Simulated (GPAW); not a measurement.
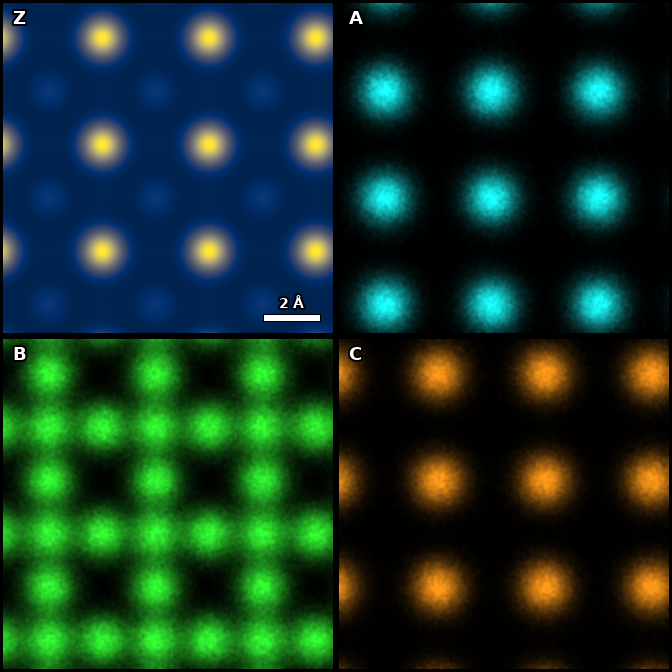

TiPbO₃ (P4mm, No. 99) along [001]. Panel Z: Simulation: incoherent imaging, intensity Z^1.7 per atom, probe width 1.10 Å, thin sample. The probe carries 25 % of its weight in a tail 2.5 times as wide. The other panels are simulated element maps (the number of atoms of one element along the beam, blurred by 1.4 Å, with counting noise; each on its own scale, no channelling). Structure used: a cell listed in the Materials Project, as set up for an electronic-structure calculation.

```
CELL_PARAMETERS angstrom
3.87955 0.00000 0.00000
0.00000 3.87955 0.00000
0.00000 0.00000 4.28589
ATOMIC_POSITIONS crystal
Pb 0.00000 0.00000 0.12359
Ti 0.50000 0.50000 0.58251
O 0.50000 0.50000 0.99578
O 0.50000 0.00000 0.49416
O 0.00000 0.50000 0.49416
```

Q: Which element does each lettered map show?

A: Ti, B: O, C: Pb. The projected cell (3.88 × 3.88 Å, 90°) holds 4 columns: 2 of O, 1 of Pb and 1 of Ti + O. Columns shared by several elements: Ti + O.

Cost: the PBE single point behind this (5 atoms in its input) took 1.9 min on one thread of Arm Neoverse V1. The host was shared with other jobs.
